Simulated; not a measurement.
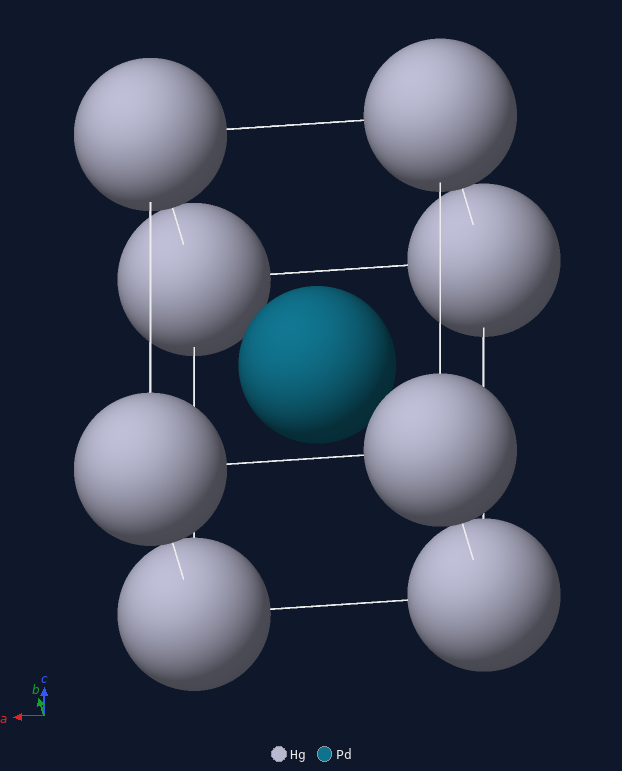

Drawn in the spheres-only manner and seen from a general direction. Atoms at the boundary of the conventional unit cell (the box) are drawn once for each face, edge or corner they touch.

HgPd, space group Pmmm (No. 47), a = 2.85 Å, b = 3.03 Å, c = 3.69 Å, α = 90.00°, β = 90.00°, γ = 90.00°.

Method used: DFT r2SCAN, scalar-relativistic, plane waves, PAW. It ran with a kinetic-energy cutoff of 500 eV, k-points about 0.14 Å⁻¹ apart, Gaussian smearing of 0.15 eV, no spin polarisation.

**What is the electronic character?**

A metal: bands cross the Fermi level.

**How far is the cell from zero pressure?**

The computed pressure is 16.2 GPa (compressed: it would expand). The stress isn't hydrostatic: its largest component is 20.9 GPa in size.

Its origin is a structure as deposited in the Crystallography Open Database. The cell was then strained or its atoms displaced on purpose. A calculation with the program used it as input.

At this level of theory the run's own cell isn't at rest (compressed, at 16 GPa), so its distances can differ from those at equilibrium, the more so the softer the solid.

Cost: the r2SCAN single point behind this (2 atoms in its input) took 80 s on one thread of Arm Neoverse V1, with a peak memory of 0.73 GiB. Launch command: `dft run input.yaml --threads 1 --pin off --max-ram 2560MiB --backend cpu --events-out ev --progress --plain --runs-dir out`. The host was shared with other jobs. The program was a development build.
